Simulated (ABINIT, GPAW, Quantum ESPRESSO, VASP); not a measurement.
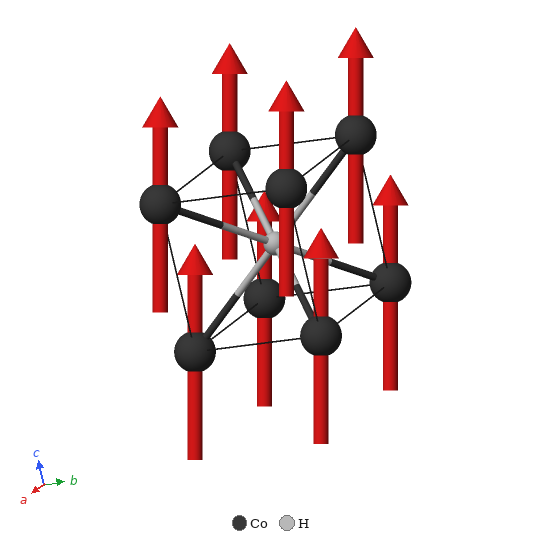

CoH, rock salt (NaCl type), space group Fm-3m (No. 225), a = 3.686 Å, b = 3.686 Å, c = 3.686 Å, α = 90.00°, β = 90.00°, γ = 90.00°. The run's cell of 2 atoms, with the site moments from Quantum ESPRESSO (SSSP 1.3 efficiency) as arrows (above 0.25 μB; red up, blue down). The cell is a structure listed in the Materials Project. It needn't be the stable form of this composition.

One fixed geometry in four programs or potential sets. Alike in all runs: functional PBE; k mesh 12 × 12 × 12 on the run's cell of 2 atoms; occupations fermi-dirac, width 0.05 eV; collinear spin, ferromagnetic start; no spin-orbit coupling. All runs are metallic.

| program | pressure (GPa) | net moment (μB per cell of 2) |
| --- | --- | --- |
| Quantum ESPRESSO (SSSP 1.3 efficiency) | 2.7 | 1.20 |
| ABINIT (JTH PAW PBE v2.0) | ? | ? |
| GPAW (PAW data 1.2.1) | 3.0 | 1.17 |
| VASP (PBE potentials, release 64 Co, H) | 2.3 | 1.16 |

Question: What does ABINIT (JTH PAW PBE v2.0) give?

Answer: A pressure of 3.1 GPa and a moment of 1.17 μB. The other rows span 2.3 to 3.0 GPa and 1.16 to 1.20 μB.

Question: Is this cell larger or smaller than the equilibrium cell of this functional?

Answer: Smaller: all pressures given are positive (2.3 to 3.1 GPa), so its volume would grow.

Plane-wave pressures hold the error of each finite cutoff. Each run keeps the magnetic state that it reached from a ferromagnetic start.

Wall time with 2 atoms in the input: PBE single point in Quantum ESPRESSO, 28 s on one thread, on AMD EPYC 9R45 (Zen 5) or Arm Neoverse V1. The hosts were shared with other jobs. Quantum ESPRESSO was version 7.5.
